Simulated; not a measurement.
Cl

```cif
data_structure
_symmetry_space_group_name_H-M 'P 1'
_symmetry_Int_Tables_number 1
_cell_length_a 6.2900
_cell_length_b 4.5000
_cell_length_c 8.2100
_cell_angle_alpha 90.000
_cell_angle_beta 90.000
_cell_angle_gamma 90.000
_cell_volume 232.38
loop_
_atom_site_label
_atom_site_type_symbol
_atom_site_fract_x
_atom_site_fract_y
_atom_site_fract_z
_atom_site_occupancy
Cl1 Cl 0.00000 0.63000 0.40000 1
Cl2 Cl 0.50000 0.13000 0.40000 1
Cl3 Cl 0.00000 0.87000 0.90000 1
Cl4 Cl 0.50000 0.37000 0.90000 1
Cl5 Cl 0.00000 0.37000 0.60000 1
Cl6 Cl 0.50000 0.87000 0.60000 1
Cl7 Cl 0.00000 0.13000 0.10000 1
Cl8 Cl 0.50000 0.63000 0.10000 1
```

Space group Cmce.

Theory: Kohn-Sham DFT of a periodic cell, B3LYP, built-in PAW.

Core electrons are frozen (PAW), and the valence fields are smoothed inside the atomic spheres.

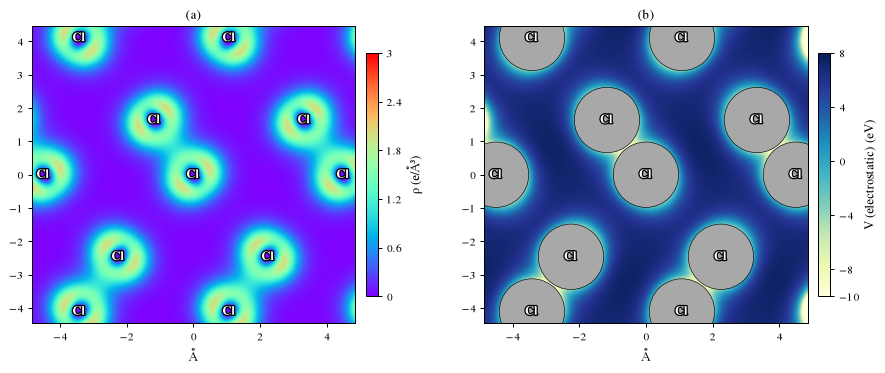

Figure 1. (a) valence pseudo-density; (b) electrostatic potential energy of an electron on the (100) plane of the conventional cell. Grey discs cover the atomic cores in the potential map.

### Interpret the plot.

- The plane passes through Cl nuclei.
- Cl–Cl (2.02 Å): the density is about 1.1 e/Å³ at the midpoint.
- Between the atoms the lowest density in this plane is 0.01 e/Å³.
- Outside the cores the potential energy rises away from the atoms and is highest about 1.8 Å from the nearest atoms; its zero is arbitrary.

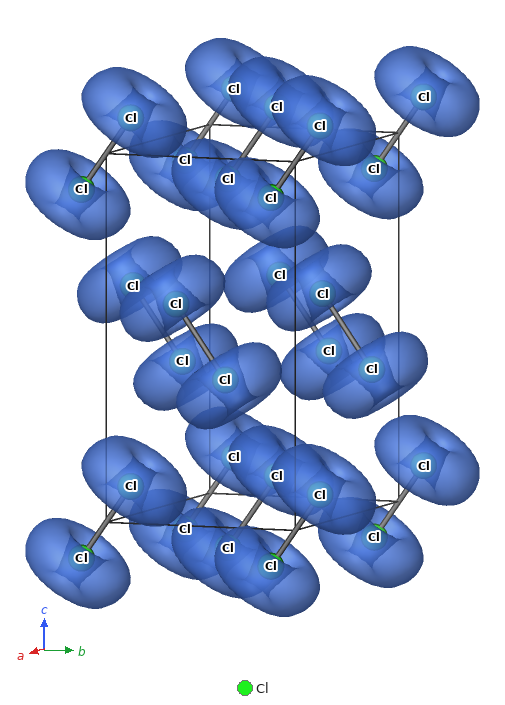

Figure 2. Isosurface of the electron localisation function at 0.8 (blue), seen slightly off an axis. Core shells and regions of very low density are left out. Sticks mark near contacts.

### Identify the bonds, lone pairs and shells in this picture.

The surface consists of eight regions wrapped around Cl (the valence shell of each), counted in one cell of 8 atoms. Any copies at cell faces, edges or corners count once.


Cl–Cl (2.02 Å): the ELF peaks at about 0.75 between the atoms; a covalent bond.

### Metal or insulator at this level of theory?

It is gapped, with a Kohn–Sham gap of 4.4 eV at the computed k-points, an upper bound to the gap of this method.

Timing: the B3LYP band structure behind this (4 atoms in its input) took 7.2 min on 2 threads of Intel Xeon at 2.5 GHz (Skylake/Cascade Lake), with a peak memory of 1.2 GiB. Command: `dft run input.yaml --threads 2 --pin off --max-ram 5632MiB --backend cpu --events-out ev --progress --plain --runs-dir out`. The host was shared with other jobs. The program was a development build.
